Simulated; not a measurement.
## Electronic structure of Zn₈Cl₁₅ (cell charge +1, with a compensating background) (cell with a defect) in real space

```
Zn Cl
1.0
     5.85275   -5.85275    0.00000
    -5.85275   -5.85275    0.00000
     0.00000    0.00000  -10.10377
Zn Cl
8 15
Direct
  0.03146 0.57787 0.55214
  0.49442 0.51033 0.99777
  0.50365 0.99727 0.50764
  0.01535 0.00624 0.00285
  0.68227 0.22881 0.20885
  0.25386 0.24480 0.75814
  0.26289 0.75608 0.25312
  0.74955 0.76577 0.76299
  0.48615 0.27212 0.88020
  0.49107 0.76889 0.38050
  0.98759 0.77402 0.88074
  0.73057 0.47053 0.12223
  0.26198 0.47483 0.62152
  0.24119 0.99126 0.13347
  0.73625 0.99010 0.63079
  0.02195 0.23829 0.88058
  0.52070 0.23557 0.38441
  0.51583 0.74402 0.88031
  0.02455 0.73898 0.37627
  0.26837 0.01927 0.62714
  0.78570 0.99830 0.13983
  0.78957 0.52964 0.63849
  0.27012 0.52349 0.13002
```

Computed with an electronic-structure code, DFT PBE, scalar-relativistic, plane waves, PAW.

The density is the valence pseudo-density of a PAW calculation; it isn't the true density close to the nuclei.

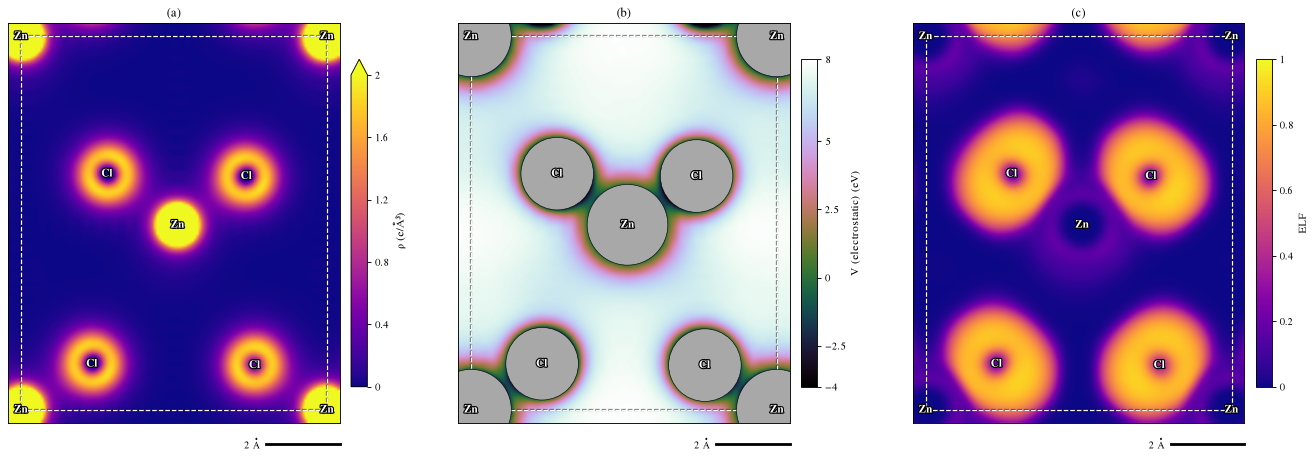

Figure 1. (a) valence charge density (pseudo); (b) electrostatic potential (local pseudopotential plus Hartree) felt by an electron; (c) ELF on the (010) plane of the calculation cell. Grey discs cover the atomic cores in the potential map.

### Describe what can be read from this map.

Atoms in the plane: Zn and Cl. Zn–Cl (2.29 Å): ρ at the midpoint is about 0.52 e/Å³; the ELF peaks at about 0.85 in the valence shell of Cl, 0.8 Å from its nucleus, and is about 0.45 at the midpoint. Zn–Cl (2.35 Å): ρ at the midpoint is about 0.46 e/Å³; the ELF peaks at about 0.85 in the valence shell of Cl, 0.8 Å from its nucleus, and is about 0.45 at the midpoint. The density dies away to nearly zero in the voids. The ELF also peaks beside Cl, away from the bonds: lone-pair regions. Outside the cores the potential energy rises away from the atoms and is highest about 2.3 Å from the nearest atoms; its zero is arbitrary.

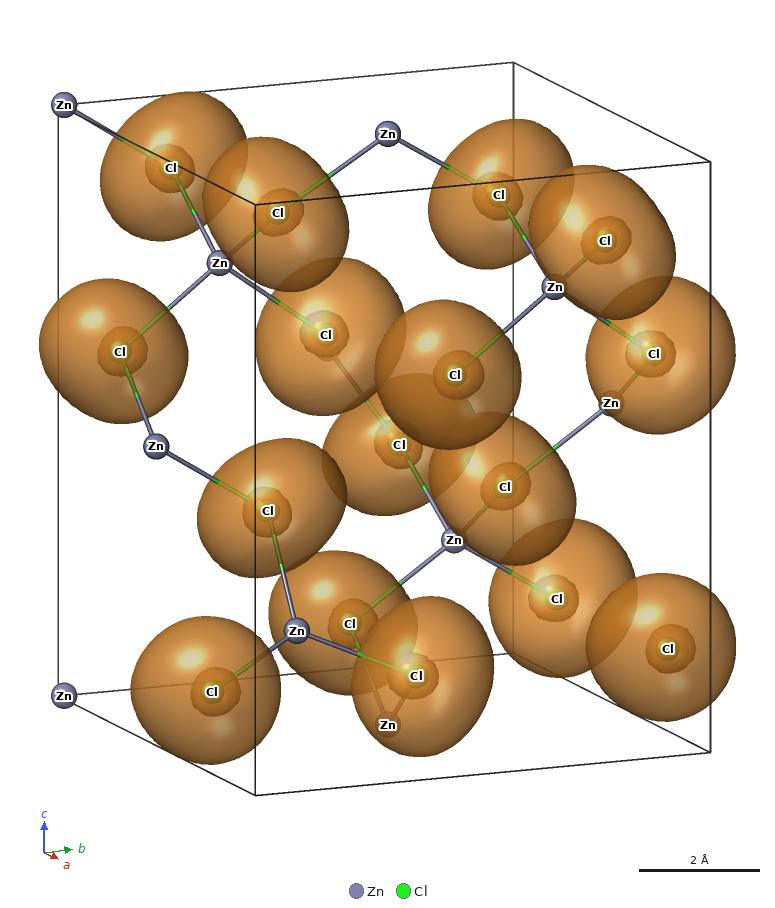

Figure 2. Isosurface of the electron localisation function at 0.7 (orange), seen slightly off an axis. Core shells and regions of very low density are left out. Sticks mark near contacts.

### Describe the localisation domains.

At this value the surface marks out 15 regions wrapped around Cl (the valence shell of each), counted in one cell of 23 atoms. Regions shared between cells count once. Profiles from the grid: Zn–Cl (2.20 Å): the ELF peaks at about 0.85 in the valence shell of Cl, 0.8 Å from its nucleus, and is about 0.50 at the midpoint. Zn–Cl (2.28 Å): the ELF peaks at about 0.85 in the valence shell of Cl, 0.8 Å from its nucleus, and is about 0.50 at the midpoint.

### Does the calculation give a band gap?

It is gapped, with a Kohn–Sham gap of 4.0 eV at the computed k-points (the band edges may lie off the mesh, which would make the gap smaller).

Cost: the PBE relaxation behind this (23 atoms in its input) took 2.2 min (wall time) on 4 threads of Intel Xeon Platinum 8259CL (Skylake/Cascade Lake), with a peak memory of 2.3 GiB. Launch command: `dft run input.yaml --threads 4 --pin off --max-ram 9216MiB --backend cpu --events-out ev --progress --plain --runs-dir out`. The host was shared, so the time is rough. The program was a development build.
